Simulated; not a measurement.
```xyz
9
Lattice="3.2342 0.0000 0.0000 -1.6171 2.8009 0.0000 0.0000 0.0000 14.4018" Properties=species:S:1:pos:R:3 pbc="T T T"
Sn    0.0000    1.8673    2.4003
Sn    0.0000    0.0000    7.2009
Sn    1.6171    0.9336   12.0014
O     1.6171    0.9336    1.3849
O     0.0000    1.8673    6.1856
O     0.0000    0.0000   10.9861
O     0.0000    0.0000    3.4157
O     1.6171    0.9336    8.2162
O     0.0000    1.8673   13.0169
```

Space group R-3m; a cell that goes back to a database of computed crystals (as listed there, or changed since), not necessarily the ambient phase.

Computed with an electronic-structure code, Kohn-Sham DFT of a periodic cell, PBE, built-in PAW.

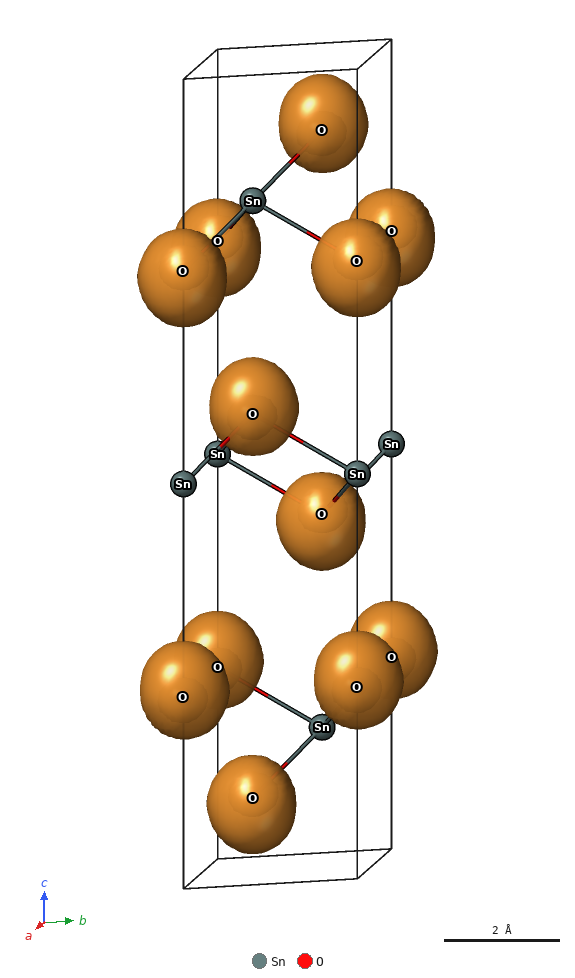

SnO₂. Isosurface of the ELF at 0.75 (orange), seen slightly off an axis. Core shells and regions of very low density are left out. Sticks mark near contacts.

In a PAW calculation such maps are meaningful between the atoms, not at the nuclei.

Question: Where are the electrons localised?

Answer: At this value the surface marks out six regions wrapped around O (the valence shell of each), counted in one cell of 9 atoms. Any copies at cell faces, edges or corners count once. Profiles from the grid: Sn–O (2.13 Å): the ELF peaks at about 0.80 in the valence shell of O, 0.6 Å from its nucleus, and is about 0.25 at the midpoint; no localised pair shows between them.

Run time: the PBE single point behind this (3 atoms in its input) needed 5.5 s of wall time on 2 threads of Intel Xeon at 2.7 GHz, with a peak memory of 0.39 GiB. Command: `dft run input.yaml --threads 2 --pin off --max-ram 5632MiB --backend cpu --events-out ev --progress --plain --runs-dir out`. The host was shared with other jobs. The program was a development build.
